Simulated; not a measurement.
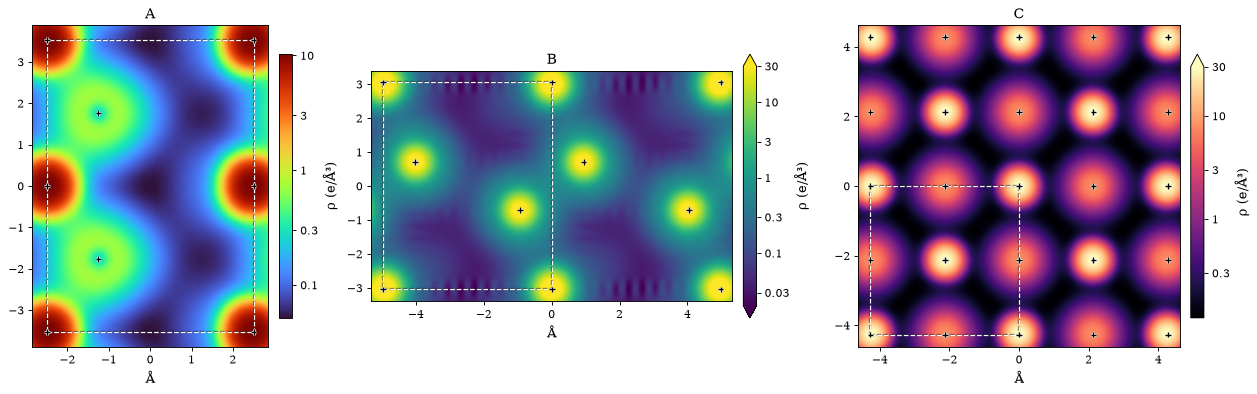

The valence pseudo-density of 3 systems, each on a plane through atoms (crosses mark nuclei in the plane).

These are results of DFT PBEsol, scalar-relativistic, plane waves, PAW, not measurements.

System 1: MgO, the (001) plane of the conventional cell. Space group Fm-3m; computed pressure about −6 GPa in this cell.

```xyz
8
Lattice="4.2703 0.0000 0.0000 0.0000 4.2703 0.0000 0.0000 0.0000 4.2703" Properties=species:S:1:pos:R:3 pbc="T T T"
Mg    0.0000    0.0000    0.0000
Mg    2.1351    2.1351    0.0000
Mg    2.1351    0.0000    2.1351
Mg    0.0000    2.1351    2.1351
O     2.1351    0.0000    0.0000
O     0.0000    2.1351    0.0000
O     0.0000    0.0000    2.1351
O     2.1351    2.1351    2.1351
```

System 2: CuSe$_{2}$, the (001) plane of the conventional cell. Space group Pnnm; computed without spin polarisation.

```xyz
6
Lattice="4.9766 0.0000 0.0000 0.0000 6.0966 0.0000 0.0000 0.0000 3.7188" Properties=species:S:1:pos:R:3 pbc="T T T"
Cu    0.0000    0.0000    0.0000
Cu    2.4883    3.0483    1.8594
Se    4.0353    3.7620    0.0000
Se    0.9413    2.3346    0.0000
Se    1.5470    5.3828    1.8594
Se    3.4296    0.7137    1.8594
```

System 3: TiB, the (011) plane of the conventional cell. Space group F-43m; changed on purpose from its base cell (volume × 1.06); computed pressure about −6 GPa in this cell; computed without spin polarisation.

Match each panel to its system.

Answer. Panel A is system 3, TiB: the plane holds Ti and B. Ti–B (2.17 Å): the density is about 0.5 e/Å³ at the midpoint. Panel B is system 2, CuSe$_{2}$: the plane holds Cu and Se. Se–Se (2.36 Å): ρ at the midpoint is about 0.64 e/Å³. Panel C is system 1, MgO: the plane holds Mg and O. Mg–O (2.14 Å): ρ at the midpoint is about 0.32 e/Å³.

Wall-clock times: PBEsol single point (2 runs, 2 atoms), 1.1 to 3.7 s each; PBEsol cell relaxation (6 atoms), 4.8 min. They ran on one thread of Arm Neoverse V2. Launch command: `dft run input.yaml --threads 1 --pin off --max-ram 2560MiB --backend cpu --events-out ev --progress --plain --runs-dir out`. This isn't a like-for-like benchmark. The hosts were shared, and the program was a development build.
